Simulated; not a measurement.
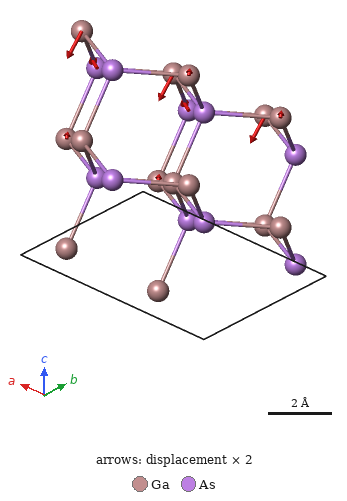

A constrained relaxation of a slab of composition GaAs (cut from the F-43m phase). The starting structure is drawn; red arrows show the displacements, magnified 2 times.

Style: ball-and-stick. Shown: the cell of the calculation, outlined in the plane, without the vacuum (origin shifted), from a free direction.

Case: clean slab, lower planes held. The slab is the (1 1 0) face of GaAs. 8 atoms are held fixed.

The calculation used an electronic-structure code, DFT PBE+D3(BJ), scalar-relativistic, plane waves, PAW. (plane-wave cutoff 420 eV; k-point mesh 2 × 3 × 1; occupations gaussian; smearing width 0.05 eV; no spin polarisation; dipole correction; atoms relaxed in a fixed cell; force threshold 0.03 eV/Å; at most 70 steps)

**Atoms of which element are displaced furthest, and by how much?**

Gallium: up to 0.51 Å, against 0.32 Å for arsenic.

**What happened in the run?**

The energy falls by 1.082 eV per cell of the calculation in 4 accepted moves (5 points after the start). Largest force component left free by the constraints: 1.2 eV/Å at the start, 0.015 eV/Å at the end. 1 step only repeated the SCF at the same geometry. The largest moves, 0.51 Å, are those of Ga atoms. Largest moves by element: Ga 0.51 Å, As 0.32 Å. The cell stays as it was. Among the contacts that change: As–Ga 2.458 → 2.546 Å, As–Ga 2.458 → 2.422 Å, As–Ga 2.458 → 2.488 Å. Bond angles that change, for instance: Ga–As–Ga 109.5° → 91.2°, As–Ga–As 109.5° → 123.4°, Ga–As–Ga 109.5° → 96.4°.

A run of the PBE+D3(BJ) relaxation behind this (16 atoms in its input) took 1.7 min (wall time) on 4 threads of Arm Neoverse V2, with a peak memory of 2.2 GiB. The command was `dft run input.yaml --threads 4 --pin off --max-ram 10240MiB --backend cpu --events-out ev --progress --plain --runs-dir out`. The host was shared, so the time is rough. The program was a development build.
